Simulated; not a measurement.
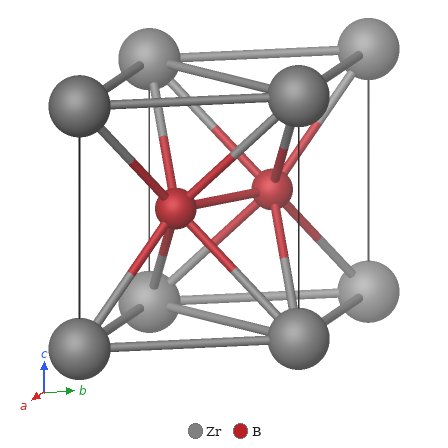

System: ZrB₂, space group P6/mmm (No. 191). The picture shows the conventional cell.

The given structure:
```xyz
3
Lattice="3.1650 0.0000 0.0000 -1.5825 2.7410 0.0000 0.0000 0.0000 3.5200" Properties=species:S:1:pos:R:3 pbc="T T T"
Zr    0.0000    0.0000    0.0000
B     0.0000    1.8273    1.7600
B     1.5825    0.9137    1.7600
```

Method: periodic Kohn-Sham DFT of a crystal at fixed atoms, scaled to the stated factor times the given cell; pressure positive in compression. Level: LDA.

- method: all-electron PAW
- relativity: scalar
- k mesh: 13×13×10
- occupations: Fermi–Dirac
- smearing width: 0.03 eV
- nucleus: Gaussian

V(given) is 10.18 Å³/atom.

Predict the pressure against V/V(given). The V/V(given) takes the values 0.94, 0.98, 1.00, 1.01, 1.04.

The pressure falls from 9.1 GPa at V/V(given) 0.94 to −15.7 GPa at 1.04, and changes sign near 0.97. The volume at zero pressure from a fit of the pressures is 9.88 Å³/atom. The bulk modulus from that fit is 262 GPa.

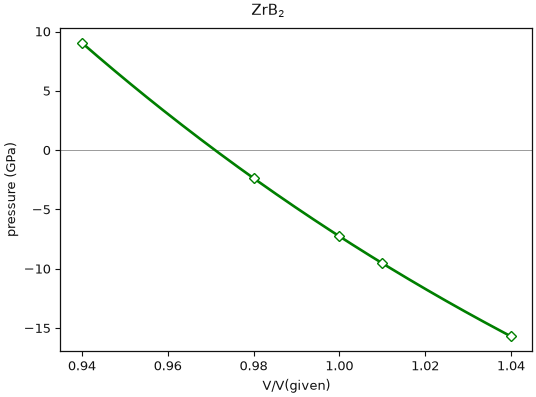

Keep in mind: no gap: field gradients move with the k mesh; the atomic fractions, and in a volume scan the shape, are frozen while scaling, which makes layered, chain and framework solids too stiff.

Cost: 5 timed runs behind this (inputs of 3 atoms) took 11 to 15 s of wall time each (median 11 s), on one thread of Arm Neoverse V1. Launch command: `dft run input.yaml --threads 1 --pin off --max-ram 4096MiB --backend cpu --events-out ev --progress --plain --runs-dir out`. The hosts were shared, and the program was a development build.
